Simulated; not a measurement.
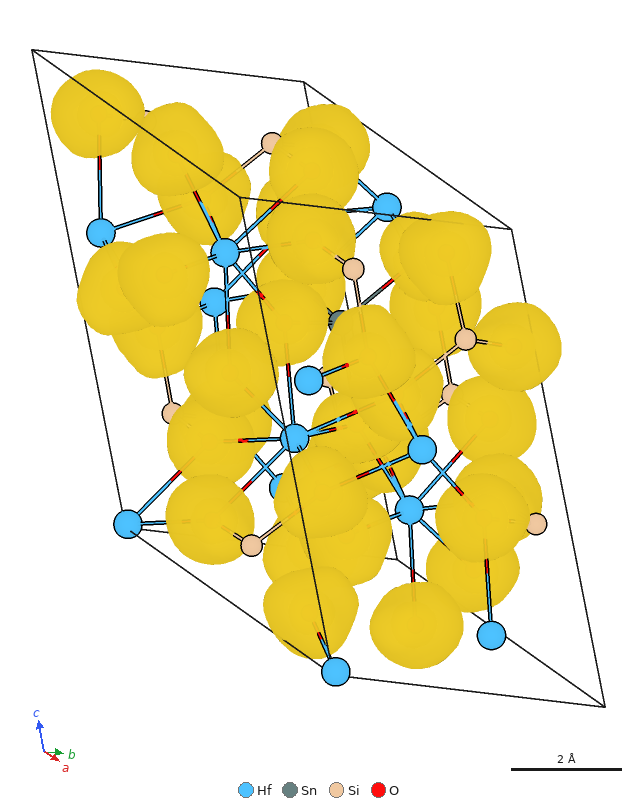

Figure. Hf$_{8}$Si$_{7}$SnO$_{32}$ (cell with a defect). Isosurface of the ELF at 0.75 (yellow), seen slightly off an axis. Only the valence region is drawn (cores and ρ < 0.01 e/Å³ removed). Sticks mark near contacts.

Level of theory: DFT PBE, scalar-relativistic, plane waves, PAW.

Core electrons are frozen (PAW), and the valence fields are smoothed inside the atomic spheres.

**What do the ELF domains correspond to?**

At this value the surface marks out 28 regions on O in which the atom's valence shell and bonds are merged and four regions wrapped around O (the valence shell of each), counted in one cell of 48 atoms. Regions shared between cells count once. Profiles from the grid: Si–O (1.61 Å): the ELF peaks at about 0.85 between the atoms, as expected for a polar covalent bond. Sn–O (1.90 Å): the ELF peaks at about 0.80 in the valence shell of O, 0.6 Å from its nucleus, and is about 0.30 at the midpoint (no shared electron pair shows on this line).

The PBE relaxation behind this (48 atoms in its input) took 81 s of wall time on 4 threads of Intel Xeon 6975P-C (Granite Rapids), with a peak memory of 2.4 GiB. The host was shared, so the time is rough. The program was a development build.
